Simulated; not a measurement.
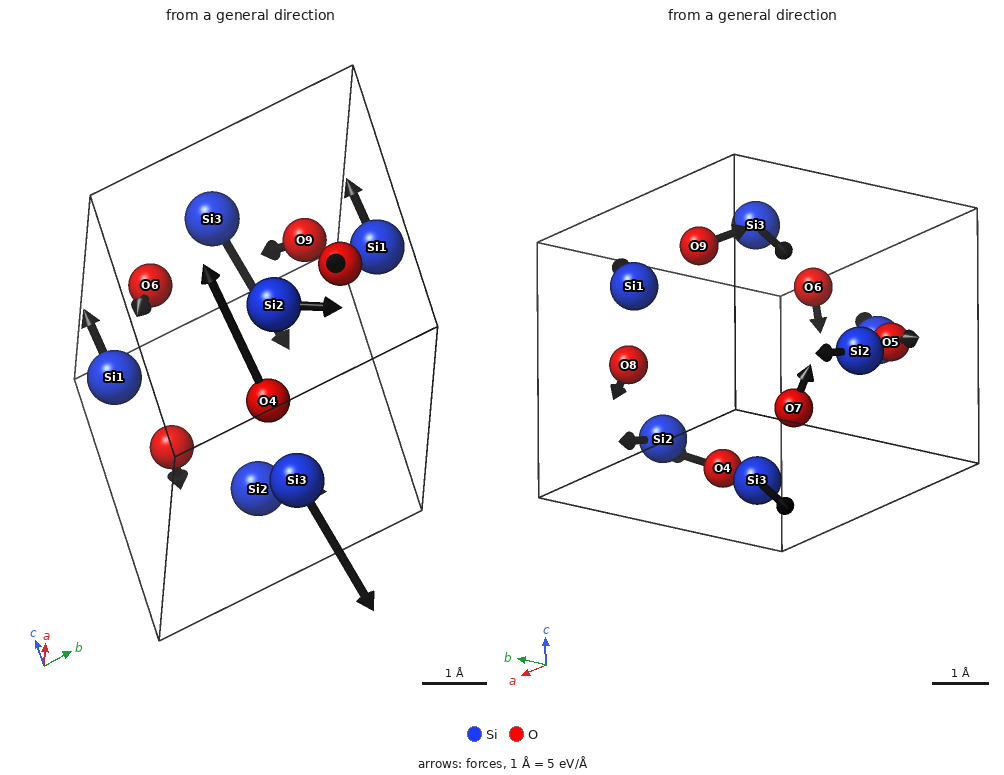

View from two general directions, drawn as a spheres-only model. The frame is the cell (the run's own, in a reduced setting); atoms at its boundary are shown with their periodic copies. The arrows are the computed forces on the atoms.

System: SiO$_{2}$. Computational set-up: unnamed code, DFT r2SCAN, scalar-relativistic, plane waves, PAW, E_cut = 500 eV, k-points about 0.29 Å⁻¹ apart, Gaussian smearing of 0.05 eV, no spin polarisation.

Q: Would an optimiser stop at this geometry?

A: No. The atoms still feel forces of up to about 11 eV/Å, far above a usual threshold of 0.01 to 0.03 eV/Å.

Starting structure: a structure listed in the Materials Project. The cell was then strained or its atoms displaced on purpose. A calculation with the program used it as input.

Timing: the r2SCAN single point behind this (9 atoms in its input) took 17 s (wall time) on 2 threads of Intel Xeon 6975P-C (Granite Rapids), with a peak memory of 0.67 GiB. The host was shared, and the program was a development build.
